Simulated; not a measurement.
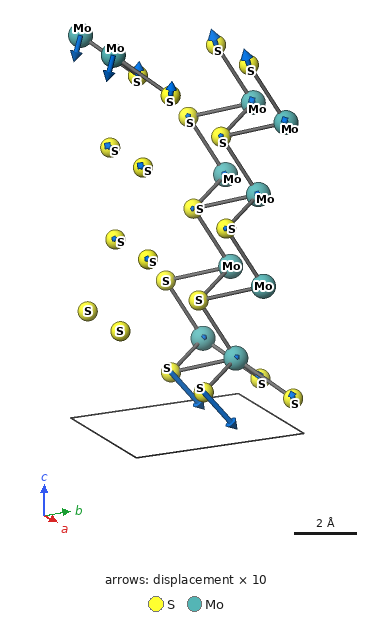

This is a relaxation of a slab of composition MoS$_{2}$ (cut from the R3m phase). The starting structure is drawn; blue arrows show the displacements, magnified 10 times.

A ball-and-stick model of the 2 × 1 repeat of the cell, outlined in the plane, without the vacuum (origin shifted), seen slightly off an axis.

Case: (1 0 1) slab, atoms relaxed. The slab is the (1 0 1) face of MoS2.

These are results of DFT PBEsol, scalar-relativistic, plane waves, PAW, not measurements. Settings: plane-wave cutoff 420 eV; k-point mesh 9 × 4 × 1; occupations gaussian; smearing width 0.05 eV; no spin polarisation; dipole correction; atoms relaxed in a fixed cell; force threshold 0.02 eV/Å; at most 60 steps.

Question: What did the optimiser do to the structure, and how much energy did it gain?

Answer: Over 4 accepted moves (5 points after the start) the energy falls by 0.164 eV per cell of the calculation. The largest force component goes from 1.7 to 0.012 eV/Å. 1 step only repeated the SCF at the same geometry. The largest move relative to the structure's centre is that of an S atom, 0.18 Å at 41° to the normal (−c side). By element the largest moves are S 0.18 Å, Mo 0.09 Å. The lattice vectors keep their values. Near-neighbour distances that change, for instance: Mo–Mo 3.143 → 3.046 Å, Mo–S 2.392 → 2.350 Å, Mo–S 2.392 → 2.422 Å, Mo–S 2.392 → 2.371 Å. Among the angles between lasting bonds that change: S–Mo–S 135.4° → 142.0°, S–Mo–S 82.2° → 85.9°, S–Mo–S 81.3° → 77.7°. Cost: 6.7 min on 2 threads of Arm Neoverse V1, on a shared host, peak memory 1.2 GiB.
